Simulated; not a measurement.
Start from this file.

```
Al Ru
1.0
    14.42327    0.00000    0.00000
     0.00000    3.07336    0.00000
    -0.47268    0.00000    3.03680
Al Ru
6 4
Direct
  0.00000 0.00000 0.00000
  0.69380 0.50000 0.19572
  0.80620 0.00000 0.80428
  0.50000 0.50000 0.00000
  0.19380 0.00000 0.19572
  0.30620 0.50000 0.80428
  0.89427 0.50000 0.38186
  0.60573 0.00000 0.61814
  0.39427 0.00000 0.38186
  0.10573 0.50000 0.61814
```

Characterise the structure given above.

Answer. The structure is one of Al3Ru2. The space group is C2/m (No. 12); the lattice is base-centred monoclinic. Atoms per cell: 10 (6 Al, 4 Ru). Ru is coordinated by eight Al in a distorted cubic arrangement at 2.48 to 2.72 Å. Al takes two kinds of site: 2a with eight Ru and two Al (2.57 to 2.72 Å to Ru, 2.77 Å to Al); 4i with five Al and four Ru (2.65 to 2.77 Å to Al, 2.48 to 2.54 Å to Ru). Some metal-metal contacts may not be counted. The bonds build a three-dimensional framework.

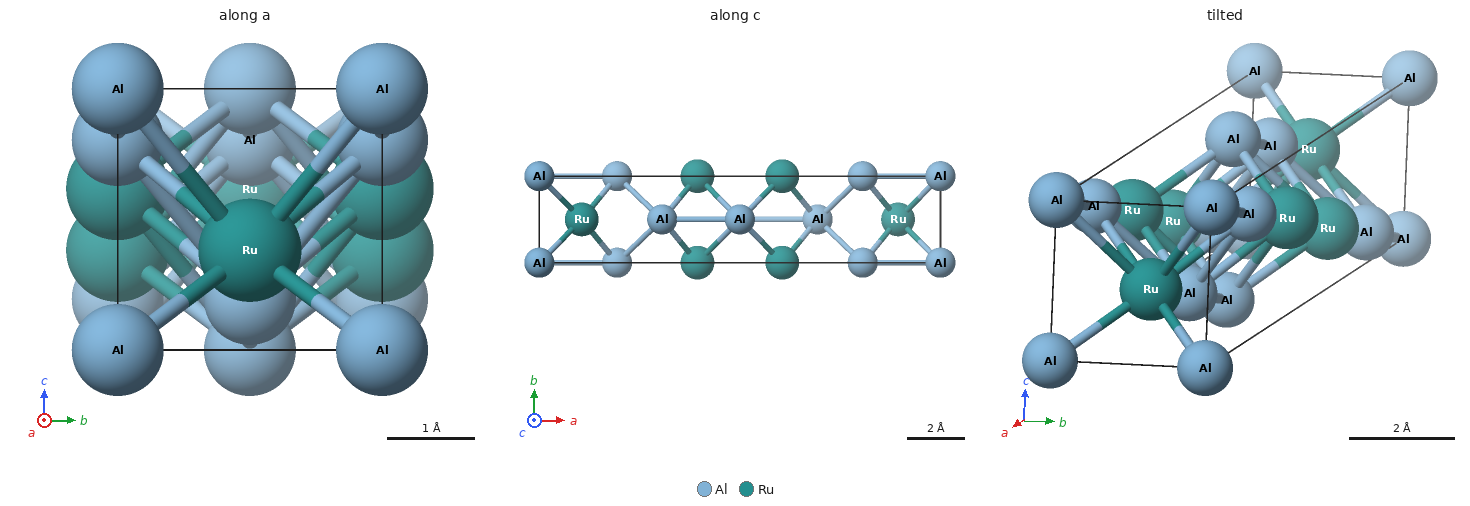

A ball-and-stick rendering, viewed along the a axis, along the c axis and slightly off an axis. Lines trace the edges of the conventional unit cell. Colours: aluminium light blue, ruthenium teal.

The structure comes from a structure listed in the Materials Project. Later steps of the study changed the cell or its atoms. The atoms were relaxed in a fixed cell with DFT PBEsol, scalar-relativistic, plane waves, PAW.

The PBEsol relaxation behind this (10 atoms in its input) took 2.9 min on one thread of Intel Xeon Platinum 8259CL (Skylake/Cascade Lake), with a peak memory of 1 GiB. Launch command: `dft run input.yaml --threads 1 --pin off --max-ram 2560MiB --backend cpu --events-out ev --progress --plain --runs-dir out`. The host was shared, so the time is rough. The program was a development build.
